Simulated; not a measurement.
System: Au.

```
Au
1.0
    -3.31454    0.00000    0.00000
     0.00000    0.00000   -3.31454
     0.00000   -3.31454    0.00000
Au
2
Direct
  0.00000 0.50000 0.28017
  0.50000 0.00000 0.71983
```

Space group P4/nmm; a cell that goes back to a database of computed crystals (as listed there, or changed since), not necessarily the ambient phase; not relaxed (largest force 0.9 eV/Å); computed pressure about −2 GPa in this cell.

All numbers below come from DFT r2SCAN, scalar-relativistic, plane waves, PAW.

> What will maps of the valence pseudo-density and electron localisation function show?

Au–Au (2.76 Å): ρ is about 0.35 e/Å³ halfway; the ELF is about 0.25 at the midpoint (no shared electron pair shows on this line).
Au–Au (2.99 Å): the density is about 0.23 e/Å³ at the midpoint; the ELF is about 0.20 at the midpoint (no shared electron pair shows on this line).

> Metal or insulator at this level of theory?

It is gapless in this calculation (a metal or semimetal).

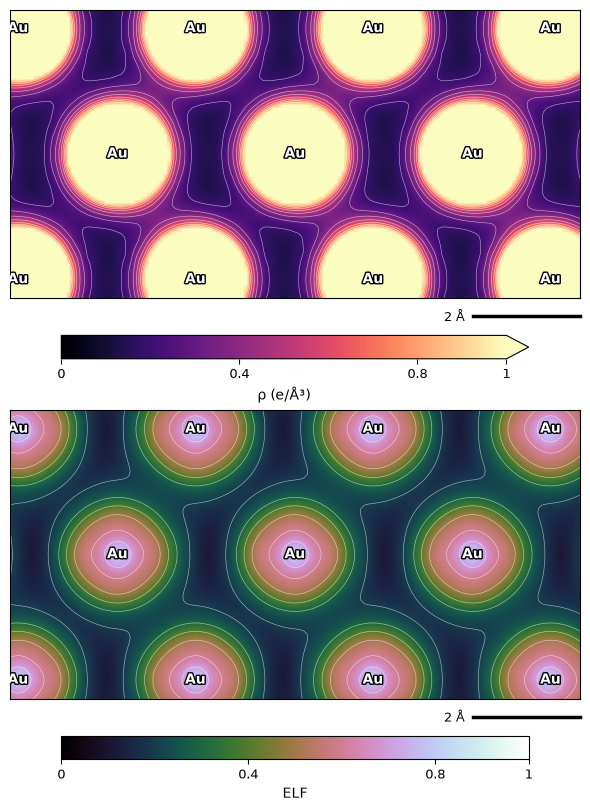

Computed valence pseudo-density and electron localisation function on the (110) plane of the conventional cell, in this order. 

The r2SCAN single point behind this (2 atoms in its input) took 22 s of wall time on 2 threads of Arm Neoverse V1, with a peak memory of 0.55 GiB. The command was `dft run input.yaml --threads 2 --pin off --max-ram 5120MiB --backend cpu --events-out ev --progress --plain --runs-dir out`. The host was shared, and the program was a development build.
